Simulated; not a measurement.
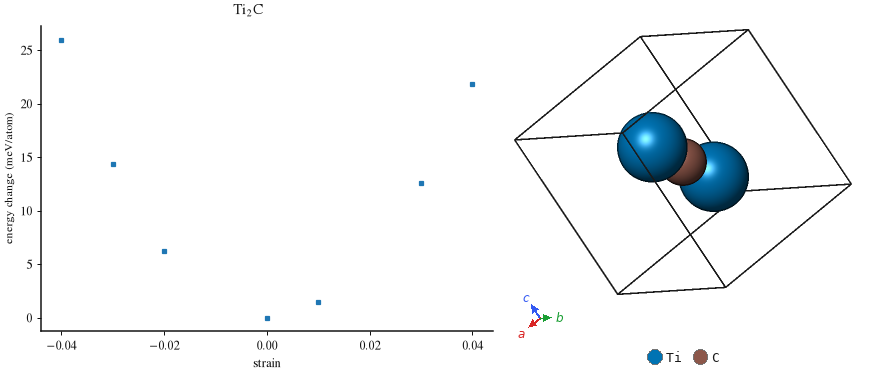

The plot gives the computed energy change against strain for Ti₂C, space group R-3m (No. 166). The cell is drawn beside the plot.

Structure:
```
CELL_PARAMETERS angstrom
1.52640 0.88127 4.77274
-1.52640 0.88127 4.77274
0.00000 -1.76254 4.77274
ATOMIC_POSITIONS crystal
Ti 0.24582 0.24582 0.24582
Ti 0.75418 0.75418 0.75418
C 0.50000 0.50000 0.50000
```

Calculation: homogeneous strain of a crystal along one Voigt pattern with engineering shear, fractional coordinates fixed, by plane-wave density functional theory with PAW datasets, free energies less that of the undisturbed cell, pressure positive in compression; scalar-relativistic. Level: PBEsol, no spin polarisation.

wave cutoff 420 eV; k mesh 18×18×18; occupations Gaussian; smearing width 0.15 eV; k shift (0, 0, 0) (mesh steps); start relaxed; strain pattern (0, 1, 0, 0, 0, 0) (xx yy zz yz xz xy with engineering shear).

From this curve and the settings, what does the calculation give for the tensile stress summed over the strain pattern and pressure at the same points?

The tensile stress summed over the strain pattern rises from −16.8 GPa at strain −0.04 to 13.1 GPa at 0.04, and changes sign near 0.00. The pressure falls from 9.0 GPa at strain −0.04 to −7.0 GPa at 0.04, and changes sign near 0.00.

| strain | tensile stress summed over the strain pattern (GPa) | pressure (GPa) |
| --- | --- | --- |
| −0.04 | −16.8 | 9.0 |
| −0.03 | −12.2 | 6.6 |
| −0.02 | −7.9 | 4.3 |
| 0.00 | 0.0 | 0.0 |
| 0.01 | 3.6 | −1.9 |
| 0.03 | 10.1 | −5.4 |
| 0.04 | 13.1 | −7.0 |

Cost: 7 of the runs behind this (PBEsol single point; inputs of 3 atoms) took 13 s to 1.8 min of wall time each (median 1.7 min), on 1 to 2 threads of Arm Neoverse V2 or Intel Xeon at 2.5 GHz (Skylake/Cascade Lake). Launch command of the longest: `dft run input.yaml --threads 1 --pin off --max-ram 2560MiB --backend cpu --events-out ev --progress --plain --runs-dir out`. The hosts were shared, so the times are rough. The program was a development build.
